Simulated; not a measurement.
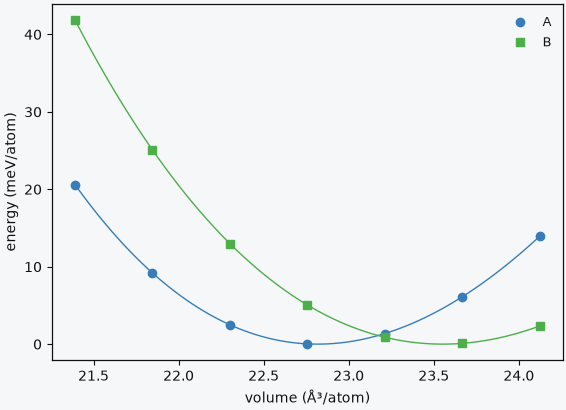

The figure compares two calculations of the energy against volume, each curve from its own zero. The first is for ZnSe, space group F-43m (No. 216).

The cell holds 2 atoms.

Calculation: plane-wave DFT, no spin polarisation; energies at scaled volumes of the given cell, shape and fractions fixed, counted from the fit's minimum, third-order Birch-Murnaghan fit. Level: PBE.

- k mesh: 8×8×8
- occupations: Fermi–Dirac
- smearing width: 0.05 eV
- potentials: built-in PAW
- wave cutoff: 420 eV
- density cutoff: 1680 eV

In the second, the level changes from PBE to r2SCANh. The second calculation uses wave cutoff 500.0 eV and k mesh 4×4×4.

Which of A and B is the second calculation, and what did the change do?

Answer. A. The equilibrium volume falls from 23.55 to 22.82 Å³/atom (−3.1 %) and the bulk modulus rises from 56.7 to 66.0 GPa (+16 %).

For r2SCANh, limits of the calculation: coarse k mesh.

V0 and the bulk modulus come from third-order Birch–Murnaghan fits.

Cost: 16 timed runs behind this (inputs of 2 atoms) needed 1.9 to 85 s of wall time each (median 11 s), on 1 to 2 threads of Arm Neoverse V1 or Intel Xeon at 2.3 GHz. The hosts were shared with other jobs. The program was a development build.
